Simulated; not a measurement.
## Two runs on Nb

System: Nb (1 atom in the cell).
Method of run 1: DFT r2SCAN, scalar-relativistic, plane waves, PAW, no spin polarisation.

The structure derives from an entry of the Crystallography Open Database. Text and figures count atoms from 1; the logs count them from 0 in places.

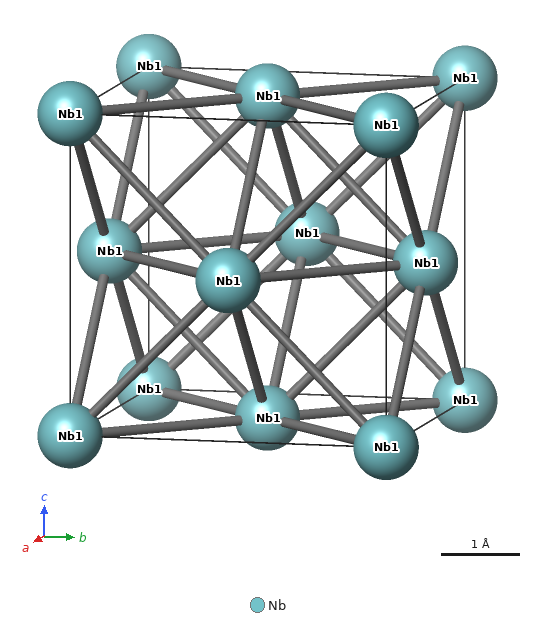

Fig. 1: The structure (ball-and-stick view of the cell 4 times as large as that of the calculation, set on its symmetry axes, seen slightly off an axis; atoms are numbered from 1 in the order of the input). Near neighbours in the crystal (not all of them lie inside the picture): Nb has 12 Nb at 2.98 Å.

The input, run 1:
```yaml
crystal:
  lattice:
    - [2.9789315578, 0.0, 0.0]
    - [0.0, 2.9789315578, 0.0]
    - [1.4894657789, 1.4894657789, 2.1064227052]
  atoms:
    - { symbol: Nb, position: [0.0, 0.0, 0.0] }
basis:
  ecutwfc: 500
kpoints:
  mp_grid: { grid: [12, 12, 16] }
hamiltonian:
  xc: r2scan
scf:
  occupations: { method: gaussian, width: 0.1 }
output:
  forces: true
  stress: true
  eigenvalues: true
```

Command:
```bash
dft run input.yaml --threads 1 --pin off --max-ram 3072MiB --backend cpu --events-out ev --progress --plain --runs-dir out
```

Hardware: 1 thread of an Arm (aarch64) CPU, shared host.

Output, shortened to warnings, some set-up lines, iterations and results (run 1):
```
Warning: crystal.symmetry: narrowed to the stabiliser of the k-point mesh — unitary ops 48 → 4; excluded 44 operations that carry a point of the 12×12×16 mesh (shift [0, 0, 0]) off the mesh (the run samples exactly the mesh kpoints.mp_grid names, as under crystal.symmetry.detect: false, and its converged state has the mesh's symmetry, not the crystal's; ε∞, the Born charges and the force …
Basis set: ecut = 500 eV, 459 PW (Γ), exchange–correlation on 96×96×96 points (64 copies of the dense FFT grid, shifted against one another)
Symmetry: 4 space group operations
k-points: 632 of 2304
Initial density: superposition of atomic densities (neutral atoms: chi_scale 0, normalization atom), corrected by the library's trained network
[...]
SCF iter   1: F=—  HF=-4563.300816 eV  |F-HF|=—  |Δ(HF+E_count)|=         —  Δρ=9.02e-3  dr2=1.17e-2  dr2_τ=1.17e-2  ethr=1.77e-3  ⟨swp⟩=5.0  Hψ=42426  notcnv=0
SCF iter   2: F=—  HF=-4563.300214 eV  |F-HF|=—  |Δ(HF+E_count)|=   6.02e-4  Δρ=3.36e-3  dr2=5.91e-4  dr2_τ=5.32e-4  ethr=9.00e-5  ⟨swp⟩=2.9  Hψ=16857  notcnv=0  defer=1
SCF iter   3: F=—  HF=-4563.300662 eV  |F-HF|=—  |Δ(HF+E_count)|=   4.49e-4  Δρ=1.36e-3  dr2=8.90e-5  dr2_τ=2.13e-5  ethr=4.55e-6  ⟨swp⟩=2.0  Hψ=9328  notcnv=0  defer=1
SCF iter   4: F=—  HF=-4563.300770 eV  |F-HF|=—  |Δ(HF+E_count)|=   1.08e-4  Δρ=6.07e-5  dr2=2.96e-7  dr2_τ=4.32e-8  ethr=6.84e-7  ⟨swp⟩=3.0  Hψ=10647  notcnv=0  defer=1
SCF iter   5: F=-4563.300770 eV  HF=-4563.300770 eV  |F-HF|=1.16e-9  |Δ(HF+E_count)|=   2.81e-7  Δρ=7.77e-6  dr2=5.05e-9  dr2_τ=5.97e-9  ethr=2.27e-9  ⟨swp⟩=2.0  Hψ=10848  …
SCF iter   6: F=-4563.300770 eV  HF=-4563.300770 eV  |F-HF|=6.09e-11  |Δ(HF+E_count)|=  2.36e-11  Δρ=1.62e-6  dr2=2.34e-10  dr2_τ=8.26e-11  ethr=3.88e-11  ⟨swp⟩=1.7  Hψ=22361 …
SCF 1 converged in 6 iterations: F = -4563.300770 eV  dr2 = 2.34e-10
SCF converged after 6 iterations
Free energy (F): -4563.300770 eV
Harris-Foulkes:  -4563.300770 eV  (|F-HF|=6.09e-11)
Internal energy: -4563.294943 eV  (E = F + TS)
E sigma→0 (E₀):  -4563.297856 eV
Entropy (-TS):   -0.005828 eV (-5.828 meV/atom)
Fermi energy:    17.392322 eV
--- Per-component energies (eV) ---
  E_band       = -88.286773
  E_kinetic    = 393.081610
  E_local      = -712.185865  (includes V_loc(G=0)·N_el)
  E_nonlocal   = 119.063728
  E_hartree    = 220.545518
  E_xc         = -169.321609
  E_vxc        = -236.143248  (∫ρ·V_xc dr)
  E_paw        = -3090.068586  (= ΣΔE_a)
  E_vpaw       = -108.015655  (= ΣTr[D̂ρ^β])
  E_aug_tail   = 0.000004  (compensation charges beyond the density's cutoff)
  E_vtau       = 14.821360  (kinetic-family band-sum trace: ∫τ·v_τ [+ j·A + Jᵃ·Aᵃ] dr)
  E_ewald      = -1324.217311
  E_core_change = -0.192431  (= ΣΔE_core)
  E_smearing   = -0.005828  (= −TS)
  E_closure    = 0.000000  (closes the sum)
  Σ components = -4563.300770   (vs F -4563.300770, Δ=0.00e0)
--- Forces (eV/Å), atoms counted from 1 ---
  atom   1  Nb     0.00000000     0.00000000    -0.00000000
  max |Σ_I F_I| component: 6.16e-33 eV/Å
--- Stress (GPa, compression-positive) ---
        0.098104      -0.107668       0.020632
       -0.107668       0.098104       0.020632
        0.020632       0.020632      -0.154069
  P = ⅓ Tr σ = 0.0140 GPa (0.140 kbar)
```

The input of run 2 differs as follows (lines with − go, lines with + come):
```diff
+  dispersion: d3bj
+  hubbard: { sites: [{ species: Nb, l: d, u_eff: 2.0 }], double_counting: fll }
+  initial_density: { chi_scale: 0.3 }
```

Predict how the results change.

The total energies belong to different models, so their difference says nothing on which is more stable or more accurate. The pressure goes from 0.01 to −1.47 GPa. The number of SCF iterations is the same.

Output, shortened to warnings, some set-up lines, iterations and results (run 2):
```
Warning: crystal.symmetry: narrowed to the stabiliser of the k-point mesh — unitary ops 48 → 4; excluded 44 operations that carry a point of the 12×12×16 mesh (shift [0, 0, 0]) off the mesh (the run samples exactly the mesh kpoints.mp_grid names, as under crystal.symmetry.detect: false, and its converged state has the mesh's symmetry, not the crystal's; ε∞, the Born charges and the force …
Warning: the engine holds no damping parameters fitted to this dispersion correction and functional, so the run takes those fitted to r2scan beside the three-body term, which d3bj leaves out (hamiltonian.dispersion, under Limitations)
Basis set: ecut = 500 eV, 459 PW (Γ), exchange–correlation on 96×96×96 points (64 copies of the dense FFT grid, shifted against one another)
Symmetry: 4 space group operations
k-points: 632 of 2304
Initial density: superposition of atomic densities (chi_scale 0.3, normalization cell)
[...]
SCF iter   1: F=—  HF=-4561.548717 eV  |F-HF|=—  |Δ(HF+E_count)|=         —  Δρ=8.12e-2  dr2=1.44e0  dr2_τ=2.87e-2  ethr=3.10e-3  ⟨swp⟩=5.0  Hψ=40706  notcnv=0
SCF iter   2: F=—  HF=-4561.184540 eV  |F-HF|=—  |Δ(HF+E_count)|=   3.64e-1  Δρ=2.80e-2  dr2=7.95e-2  dr2_τ=4.93e-2  ethr=3.10e-3  ⟨swp⟩=2.0  Hψ=18225  notcnv=0  defer=148
SCF iter   3: F=—  HF=-4561.209198 eV  |F-HF|=—  |Δ(HF+E_count)|=   2.47e-2  Δρ=1.07e-2  dr2=8.81e-3  dr2_τ=1.09e-3  ethr=6.12e-4  ⟨swp⟩=3.0  Hψ=12293  notcnv=0  defer=148
SCF iter   4: F=—  HF=-4561.215243 eV  |F-HF|=—  |Δ(HF+E_count)|=   6.04e-3  Δρ=7.38e-4  dr2=3.01e-5  dr2_τ=6.42e-6  ethr=6.78e-5  ⟨swp⟩=2.0  Hψ=10761  notcnv=0  defer=148
SCF iter   5: F=—  HF=-4561.215310 eV  |F-HF|=—  |Δ(HF+E_count)|=   6.78e-5  Δρ=1.14e-4  dr2=1.06e-6  dr2_τ=3.74e-7  ethr=2.32e-7  ⟨swp⟩=2.0  Hψ=10251  notcnv=0  defer=148
SCF iter   6: F=-4561.215310 eV  HF=-4561.215310 eV  |F-HF|=2.79e-8  |Δ(HF+E_count)|=   8.26e-8  Δρ=1.78e-5  dr2=2.42e-8  dr2_τ=2.59e-9  ethr=7.69e-10  ⟨swp⟩=7.3  Hψ=35404  …
SCF 1 converged in 6 iterations: F = -4561.215310 eV  dr2 = 2.42e-8
SCF converged after 6 iterations
Free energy (F): -4561.215310 eV
Harris-Foulkes:  -4561.215310 eV  (|F-HF|=2.79e-8)
Internal energy: -4561.209968 eV  (E = F + TS)
E sigma→0 (E₀):  -4561.212639 eV
Entropy (-TS):   -0.005342 eV (-5.342 meV/atom)
Fermi energy:    17.485324 eV
--- Per-component energies (eV) ---
  E_band       = -87.958525
  E_kinetic    = 393.061598
  E_local      = -711.739371  (includes V_loc(G=0)·N_el)
  E_nonlocal   = 118.890959
  E_hartree    = 220.288554
  E_xc         = -169.363265
  E_vxc        = -236.171902  (∫ρ·V_xc dr)
  E_hubbard    = 2.416719  (on-site DFT+U / exact-exchange correction)
  E_vhub       = 0.571050  (the Hubbard potential's part of the band-sum identity)
  E_paw        = -3090.019917  (= ΣΔE_a)
  E_vpaw       = -107.952489  (= ΣTr[D̂ρ^β])
  E_aug_tail   = 0.000004  (compensation charges beyond the density's cutoff)
  E_vtau       = 14.803316  (kinetic-family band-sum trace: ∫τ·v_τ [+ j·A + Jᵃ·Aᵃ] dr)
  E_ewald      = -1324.217311
  E_disp       = -0.335509  (pairwise vdW)
  E_core_change = -0.192431  (= ΣΔE_core)
  E_smearing   = -0.005342  (= −TS)
  E_closure    = -0.000000  (closes the sum)
  Σ components = -4561.215310   (vs F -4561.215310, Δ=0.00e0)
--- Forces (eV/Å), atoms counted from 1 ---
  atom   1  Nb     0.00000000     0.00000000     0.00000000
  max |Σ_I F_I| component: 0.00e0 eV/Å
--- Stress (GPa, compression-positive) ---
       -1.391229      -0.018596      -0.084026
       -0.018596      -1.391229      -0.084026
       -0.084023      -0.084023      -1.640133
  P = ⅓ Tr σ = -1.4742 GPa (-14.742 kbar)
Occupation matrices written to [file]
```

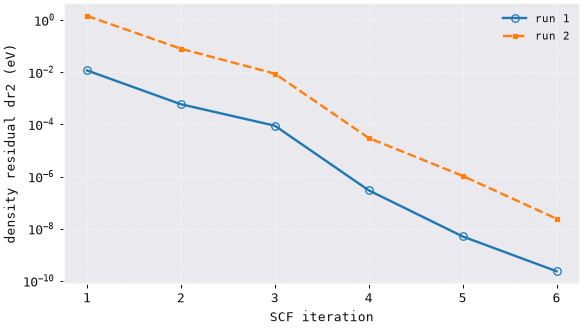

Fig. 2: Convergence of the two runs: density residual dr2 against the SCF iteration. Run 1 takes 6 iterations in all, and run 2 takes 6.

The two runs side by side:

```tsv
quantity	run 1	run 2
outcome	converged	converged
free energy per atom (eV)	−4563.3008	−4561.2153
energy per atom, smearing taken to zero (eV)	−4563.2979	−4561.2126
gap on the mesh (eV)	0.00	0.00
pressure (GPa)	0.01	−1.47
largest force (eV/Å)	0.000	0.000
SCF iterations	6	6
irreducible k-points	632	632
plane waves at Γ	459	459
wall time (shared host)	16 s	22 s
```

For run 1: Warnings: the k-point mesh lowers the symmetry that the run can use. For run 2: Warnings: the k-point mesh lowers the symmetry that the run can use; the dispersion correction has no parameters fitted for this combination and takes those fitted for r2SCAN with other terms.
